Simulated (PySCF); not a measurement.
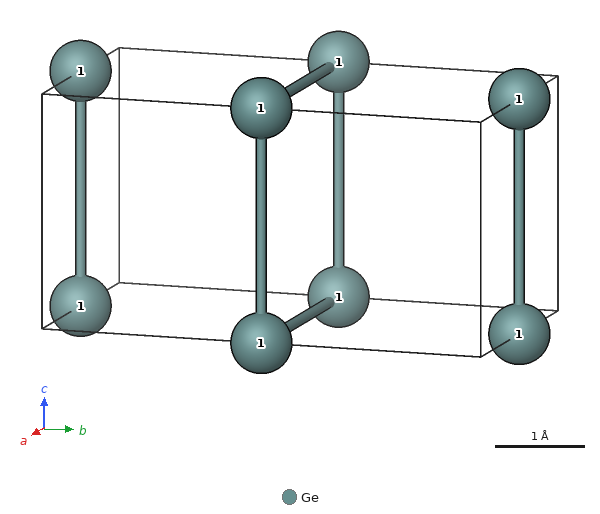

Figure 1. The structure as given in the input (ball-and-stick view of the cell 2 times as large as that of the calculation, set on its symmetry axes, seen slightly off an axis; atoms are numbered from 1 in the order of the input).

# Density-of-states run of Ge (part 1 of 2)

System: Ge (1 atom in the cell).
Method: Kohn-Sham DFT of a periodic cell in Gaussian orbitals, PBEsol, DZVP-MOLOPT-SR/GTH-PBE, no spin polarisation (PySCF 2.14.0).

The structure derives from a Materials Project entry.

### The program's output
```
Discarded 0 diffused primitive functions, 0 contracted functions

PySCF version 2.14.0

[INPUT] verbose = 4
[INPUT] num. atoms = 1
[INPUT] num. electrons = 4
[INPUT] charge = 0
[INPUT] spin (= nelec alpha-beta = 2S) = 0
[INPUT] symmetry False subgroup None
[INPUT] Mole.unit = A
[INPUT] Symbol           X                Y                Z      unit          X                Y                Z       unit  Magmom
[INPUT]  1 Ge     1.397149000000   0.000000000000   0.000000000000 AA    2.640228965210   0.000000000000   0.000000000000 Bohr   0.0

nuclear repulsion = -4.48868936367092
number of shells = 3
number of NR pGTOs = 36
number of NR cGTOs = 13
basis = DZVP-MOLOPT-SR-GTH-q4
ecp = {}
lattice vectors  a1 [2.640228965, -4.914263023, 0.000000000]
                 a2 [2.640228965, 4.914263023, 0.000000000]
                 a3 [0.000000000, 0.000000000, 5.098917611]
dimension = 3
low_dim_ft_type = None
Cell volume = 132.315
exp_to_discard = 0.02
rcut = 23.116148211909977 (nimgs = [5 5 5])
precision = 1e-08
pseudo = GTH-PBE-q4
ke_cutoff = 112
    = [29 29 27] mesh (22707 PWs)
[Cell] Point group symbol:  mmm
time reversal: False
k-points in IBZ                         weights
  0:  0.000000,  0.000000,  0.000000    1/1210
  1:  0.000000,  0.000000,  0.500000    1/1210
  2:  0.000000,  0.000000,  0.600000    2/1210
  3:  0.000000,  0.000000,  0.700000    2/1210
  4:  0.000000,  0.000000,  0.800000    2/1210
  5:  0.000000,  0.000000,  0.900000    2/1210
  6:  0.545455, -0.000000,  0.000000    4/1210
  7:  0.545455, -0.000000,  0.500000    4/1210
  8:  0.545455, -0.000000,  0.600000    8/1210
  9:  0.545455, -0.000000,  0.700000    8/1210
 10:  0.545455, -0.000000,  0.800000    8/1210
 11:  0.545455, -0.000000,  0.900000    8/1210
 12:  0.545455,  0.454545,  0.000000    2/1210
 13:  0.545455,  0.454545,  0.500000    2/1210
 14:  0.545455,  0.454545,  0.600000    4/1210
 15:  0.545455,  0.454545,  0.700000    4/1210
 16:  0.545455,  0.454545,  0.800000    4/1210
 17:  0.545455,  0.454545,  0.900000    4/1210
 18:  0.545455,  0.545455,  0.000000    2/1210
 19:  0.545455,  0.545455,  0.500000    2/1210
 20:  0.545455,  0.545455,  0.600000    4/1210
 21:  0.545455,  0.545455,  0.700000    4/1210
 22:  0.545455,  0.545455,  0.800000    4/1210
 23:  0.545455,  0.545455,  0.900000    4/1210
 24:  0.636364,  0.000000,  0.000000    4/1210
 25:  0.636364,  0.000000,  0.500000    4/1210
 26:  0.636364,  0.000000,  0.600000    8/1210
 27:  0.636364,  0.000000,  0.700000    8/1210
 28:  0.636364,  0.000000,  0.800000    8/1210
 29:  0.636364,  0.000000,  0.900000    8/1210
 30:  0.636364,  0.363636,  0.000000    2/1210
 31:  0.636364,  0.363636,  0.500000    2/1210
 32:  0.636364,  0.363636,  0.600000    4/1210
 33:  0.636364,  0.363636,  0.700000    4/1210
 34:  0.636364,  0.363636,  0.800000    4/1210
 35:  0.636364,  0.363636,  0.900000    4/1210
 36:  0.636364,  0.454545,  0.000000    4/1210
 37:  0.636364,  0.454545,  0.500000    4/1210
 38:  0.636364,  0.454545,  0.600000    8/1210
 39:  0.636364,  0.454545,  0.700000    8/1210
 40:  0.636364,  0.454545,  0.800000    8/1210
 41:  0.636364,  0.454545,  0.900000    8/1210
 42:  0.636364,  0.545455,  0.000000    4/1210
 43:  0.636364,  0.545455,  0.500000    4/1210
 44:  0.636364,  0.545455,  0.600000    8/1210
 45:  0.636364,  0.545455,  0.700000    8/1210
 46:  0.636364,  0.545455,  0.800000    8/1210
 47:  0.636364,  0.545455,  0.900000    8/1210
 48:  0.636364,  0.636364,  0.000000    2/1210
 49:  0.636364,  0.636364,  0.500000    2/1210
 50:  0.636364,  0.636364,  0.600000    4/1210
 51:  0.636364,  0.636364,  0.700000    4/1210
 52:  0.636364,  0.636364,  0.800000    4/1210
 53:  0.636364,  0.636364,  0.900000    4/1210
 54:  0.727273,  0.000000,  0.000000    4/1210
 55:  0.727273,  0.000000,  0.500000    4/1210
 56:  0.727273,  0.000000,  0.600000    8/1210
 57:  0.727273,  0.000000,  0.700000    8/1210
 58:  0.727273,  0.000000,  0.800000    8/1210
 59:  0.727273,  0.000000,  0.900000    8/1210
 60:  0.727273,  0.272727,  0.000000    2/1210
 61:  0.727273,  0.272727,  0.500000    2/1210
 62:  0.727273,  0.272727,  0.600000    4/1210
 63:  0.727273,  0.272727,  0.700000    4/1210
 64:  0.727273,  0.272727,  0.800000    4/1210
 65:  0.727273,  0.272727,  0.900000    4/1210
 66:  0.727273,  0.363636,  0.000000    4/1210
 67:  0.727273,  0.363636,  0.500000    4/1210
 68:  0.727273,  0.363636,  0.600000    8/1210
 69:  0.727273,  0.363636,  0.700000    8/1210
 70:  0.727273,  0.363636,  0.800000    8/1210
 71:  0.727273,  0.363636,  0.900000    8/1210
 72:  0.727273,  0.454545,  0.000000    4/1210
 73:  0.727273,  0.454545,  0.500000    4/1210
 74:  0.727273,  0.454545,  0.600000    8/1210
 75:  0.727273,  0.454545,  0.700000    8/1210
 76:  0.727273,  0.454545,  0.800000    8/1210
 77:  0.727273,  0.454545,  0.900000    8/1210
 78:  0.727273,  0.545455,  0.000000    4/1210
 79:  0.727273,  0.545455,  0.500000    4/1210
 80:  0.727273,  0.545455,  0.600000    8/1210
 81:  0.727273,  0.545455,  0.700000    8/1210
 82:  0.727273,  0.545455,  0.800000    8/1210
 83:  0.727273,  0.545455,  0.900000    8/1210
 84:  0.727273,  0.636364,  0.000000    4/1210
 85:  0.727273,  0.636364,  0.500000    4/1210
 86:  0.727273,  0.636364,  0.600000    8/1210
 87:  0.727273,  0.636364,  0.700000    8/1210
 88:  0.727273,  0.636364,  0.800000    8/1210
 89:  0.727273,  0.636364,  0.900000    8/1210
 90:  0.727273,  0.727273,  0.000000    2/1210
 91:  0.727273,  0.727273,  0.500000    2/1210
 92:  0.727273,  0.727273,  0.600000    4/1210
 93:  0.727273,  0.727273,  0.700000    4/1210
 94:  0.727273,  0.727273,  0.800000    4/1210
 95:  0.727273,  0.727273,  0.900000    4/1210
 96:  0.818182,  0.000000,  0.000000    4/1210
 97:  0.818182,  0.000000,  0.500000    4/1210
 98:  0.818182,  0.000000,  0.600000    8/1210
 99:  0.818182,  0.000000,  0.700000    8/1210
100:  0.818182,  0.000000,  0.800000    8/1210
101:  0.818182,  0.000000,  0.900000    8/1210
102:  0.818182,  0.181818,  0.000000    2/1210
103:  0.818182,  0.181818,  0.500000    2/1210
104:  0.818182,  0.181818,  0.600000    4/1210
105:  0.818182,  0.181818,  0.700000    4/1210
106:  0.818182,  0.181818,  0.800000    4/1210
107:  0.818182,  0.181818,  0.900000    4/1210
108:  0.818182,  0.272727,  0.000000    4/1210
109:  0.818182,  0.272727,  0.500000    4/1210
110:  0.818182,  0.272727,  0.600000    8/1210
111:  0.818182,  0.272727,  0.700000    8/1210
112:  0.818182,  0.272727,  0.800000    8/1210
113:  0.818182,  0.272727,  0.900000    8/1210
114:  0.818182,  0.363636,  0.000000    4/1210
115:  0.818182,  0.363636,  0.500000    4/1210
116:  0.818182,  0.363636,  0.600000    8/1210
117:  0.818182,  0.363636,  0.700000    8/1210
118:  0.818182,  0.363636,  0.800000    8/1210
119:  0.818182,  0.363636,  0.900000    8/1210
120:  0.818182,  0.454545,  0.000000    4/1210
121:  0.818182,  0.454545,  0.500000    4/1210
122:  0.818182,  0.454545,  0.600000    8/1210
123:  0.818182,  0.454545,  0.700000    8/1210
124:  0.818182,  0.454545,  0.800000    8/1210
125:  0.818182,  0.454545,  0.900000    8/1210
126:  0.818182,  0.545455,  0.000000    4/1210
127:  0.818182,  0.545455,  0.500000    4/1210
128:  0.818182,  0.545455,  0.600000    8/1210
129:  0.818182,  0.545455,  0.700000    8/1210
130:  0.818182,  0.545455,  0.800000    8/1210
131:  0.818182,  0.545455,  0.900000    8/1210
132:  0.818182,  0.636364,  0.000000    4/1210
133:  0.818182,  0.636364,  0.500000    4/1210
134:  0.818182,  0.636364,  0.600000    8/1210
135:  0.818182,  0.636364,  0.700000    8/1210
136:  0.818182,  0.636364,  0.800000    8/1210
137:  0.818182,  0.636364,  0.900000    8/1210
138:  0.818182,  0.727273,  0.000000    4/1210
139:  0.818182,  0.727273,  0.500000    4/1210
140:  0.818182,  0.727273,  0.600000    8/1210
141:  0.818182,  0.727273,  0.700000    8/1210
142:  0.818182,  0.727273,  0.800000    8/1210
143:  0.818182,  0.727273,  0.900000    8/1210
144:  0.818182,  0.818182,  0.000000    2/1210
145:  0.818182,  0.818182,  0.500000    2/1210
146:  0.818182,  0.818182,  0.600000    4/1210
147:  0.818182,  0.818182,  0.700000    4/1210
148:  0.818182,  0.818182,  0.800000    4/1210
149:  0.818182,  0.818182,  0.900000    4/1210
150:  0.909091, -0.000000,  0.000000    4/1210
151:  0.909091, -0.000000,  0.500000    4/1210
152:  0.909091, -0.000000,  0.600000    8/1210
153:  0.909091, -0.000000,  0.700000    8/1210
154:  0.909091, -0.000000,  0.800000    8/1210
155:  0.909091, -0.000000,  0.900000    8/1210
156:  0.909091,  0.090909,  0.000000    2/1210
157:  0.909091,  0.090909,  0.500000    2/1210
158:  0.909091,  0.090909,  0.600000    4/1210
159:  0.909091,  0.090909,  0.700000    4/1210
160:  0.909091,  0.090909,  0.800000    4/1210
161:  0.909091,  0.090909,  0.900000    4/1210
162:  0.909091,  0.181818,  0.000000    4/1210
163:  0.909091,  0.181818,  0.500000    4/1210
164:  0.909091,  0.181818,  0.600000    8/1210
165:  0.909091,  0.181818,  0.700000    8/1210
166:  0.909091,  0.181818,  0.800000    8/1210
167:  0.909091,  0.181818,  0.900000    8/1210
168:  0.909091,  0.272727,  0.000000    4/1210
169:  0.909091,  0.272727,  0.500000    4/1210
170:  0.909091,  0.272727,  0.600000    8/1210
171:  0.909091,  0.272727,  0.700000    8/1210
172:  0.909091,  0.272727,  0.800000    8/1210
173:  0.909091,  0.272727,  0.900000    8/1210
174:  0.909091,  0.363636,  0.000000    4/1210
175:  0.909091,  0.363636,  0.500000    4/1210
176:  0.909091,  0.363636,  0.600000    8/1210
177:  0.909091,  0.363636,  0.700000    8/1210
178:  0.909091,  0.363636,  0.800000    8/1210
179:  0.909091,  0.363636,  0.900000    8/1210
180:  0.909091,  0.454545,  0.000000    4/1210
181:  0.909091,  0.454545,  0.500000    4/1210
182:  0.909091,  0.454545,  0.600000    8/1210
183:  0.909091,  0.454545,  0.700000    8/1210
184:  0.909091,  0.454545,  0.800000    8/1210
185:  0.909091,  0.454545,  0.900000    8/1210
186:  0.909091,  0.545455,  0.000000    4/1210
187:  0.909091,  0.545455,  0.500000    4/1210
188:  0.909091,  0.545455,  0.600000    8/1210
189:  0.909091,  0.545455,  0.700000    8/1210
190:  0.909091,  0.545455,  0.800000    8/1210
191:  0.909091,  0.545455,  0.900000    8/1210
192:  0.909091,  0.636364,  0.000000    4/1210
193:  0.909091,  0.636364,  0.500000    4/1210
194:  0.909091,  0.636364,  0.600000    8/1210
195:  0.909091,  0.636364,  0.700000    8/1210
196:  0.909091,  0.636364,  0.800000    8/1210
197:  0.909091,  0.636364,  0.900000    8/1210
198:  0.909091,  0.727273,  0.000000    4/1210
199:  0.909091,  0.727273,  0.500000    4/1210
200:  0.909091,  0.727273,  0.600000    8/1210
201:  0.909091,  0.727273,  0.700000    8/1210
202:  0.909091,  0.727273,  0.800000    8/1210
203:  0.909091,  0.727273,  0.900000    8/1210
204:  0.909091,  0.818182,  0.000000    4/1210
205:  0.909091,  0.818182,  0.500000    4/1210
206:  0.909091,  0.818182,  0.600000    8/1210
207:  0.909091,  0.818182,  0.700000    8/1210
208:  0.909091,  0.818182,  0.800000    8/1210
209:  0.909091,  0.818182,  0.900000    8/1210
210:  0.909091,  0.909091,  0.000000    2/1210
211:  0.909091,  0.909091,  0.500000    2/1210
212:  0.909091,  0.909091,  0.600000    4/1210
213:  0.909091,  0.909091,  0.700000    4/1210
214:  0.909091,  0.909091,  0.800000    4/1210
215:  0.909091,  0.909091,  0.900000    4/1210

******** <class 'pyscf.pbc.scf.smearing.SmearingKsymAdaptedKRKS'> ********
method = SmearingKsymAdaptedKRKS
initial guess = minao
damping factor = 0
level_shift factor = 0
DIIS = <class 'pyscf.scf.diis.CDIIS'>
diis_start_cycle = 1
diis_space = 8
diis_damp = 0
SCF conv_tol = 1e-07
SCF conv_tol_grad = None
SCF max_cycles = 60
direct_scf = True
direct_scf_tol = 1e-13
```
